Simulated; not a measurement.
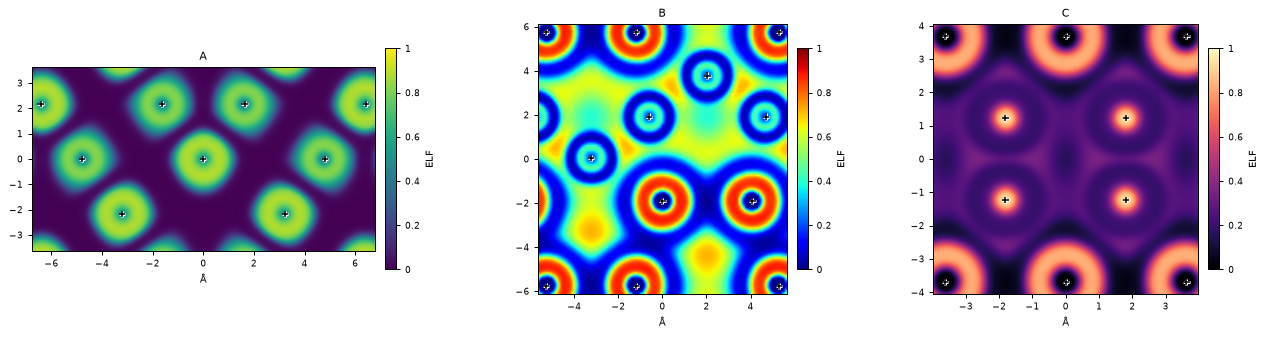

The electron localisation function of 3 systems, each on a plane through atoms (crosses mark nuclei in the plane).

The calculation used an electronic-structure code, DFT PBE, scalar-relativistic, plane waves, PAW.

System 1: LaCu₂, the (110) plane of the conventional cell. Space group P6/mmm; a structure from a database of computed crystals, not necessarily the ambient phase; a generated structure, not necessarily the stable one; changed on purpose from its base cell (volume × 0.91, shape and atoms relaxed); computed pressure about 7 GPa in this cell; computed without spin polarisation.

```yaml
crystal:
  lattice:
    - [4.26977, 0.00000, 0.00000]
    - [-2.13489, 3.69773, 0.00000]
    - [0.00000, 0.00000, 3.62489]
  atoms:
    - { symbol: La, position: [0.00000, 0.00000, 0.00000] }
    - { symbol: Cu, position: [0.33333, 0.66667, 0.50000] }
    - { symbol: Cu, position: [0.66667, 0.33333, 0.50000] }
```

System 2: BaMg₂, the (110) plane of the conventional cell. Space group P6₃/mmc.

System 3: KF, the (110) plane of the conventional cell. Space group P6₃/mmc; a generated structure, not necessarily the stable one.

```cif
data_structure
_symmetry_space_group_name_H-M 'P 1'
_symmetry_Int_Tables_number 1
_cell_length_a 3.7828
_cell_length_b 3.7828
_cell_length_c 12.8568
_cell_angle_alpha 90.000
_cell_angle_beta 90.000
_cell_angle_gamma 120.000
_cell_volume 159.33
loop_
_atom_site_label
_atom_site_type_symbol
_atom_site_fract_x
_atom_site_fract_y
_atom_site_fract_z
_atom_site_occupancy
K1 K 0.33333 0.66667 0.25000 1
K2 K 0.66667 0.33333 0.75000 1
K3 K 0.00000 0.00000 0.00000 1
K4 K 0.00000 0.00000 0.50000 1
F1 F 0.33333 0.66667 0.62327 1
F2 F 0.66667 0.33333 0.12327 1
F3 F 0.33333 0.66667 0.87673 1
F4 F 0.66667 0.33333 0.37673 1
```

**Which map belongs to which system?**

Panel A is system 3, KF: the plane holds K and F. K–F (2.70 Å): the ELF is about 0.05 at the midpoint; a closed-shell, largely ionic contact. Panel B is system 2, BaMg₂: the plane holds Ba and Mg. Mg–Mg (3.23 Å): the ELF peaks at about 0.65 between the atoms. Panel C is system 1, LaCu₂: the plane holds La and Cu. Cu–Cu (2.47 Å): the ELF is about 0.25 at the midpoint: no localised pair shows between them.

Wall-clock times: PBE fixed-volume relaxation (3 atoms), 50 s; PBE single point (8 atoms), 56 s; PBE cell relaxation (12 atoms), 2.6 min. They ran on one thread of Arm Neoverse V2. Launch command: `dft run input.yaml --threads 1 --pin off --max-ram 2560MiB --backend cpu --events-out ev --progress --plain --runs-dir out`. Each time covers all that its run computed. The hosts were shared with other jobs. The program was a development build.
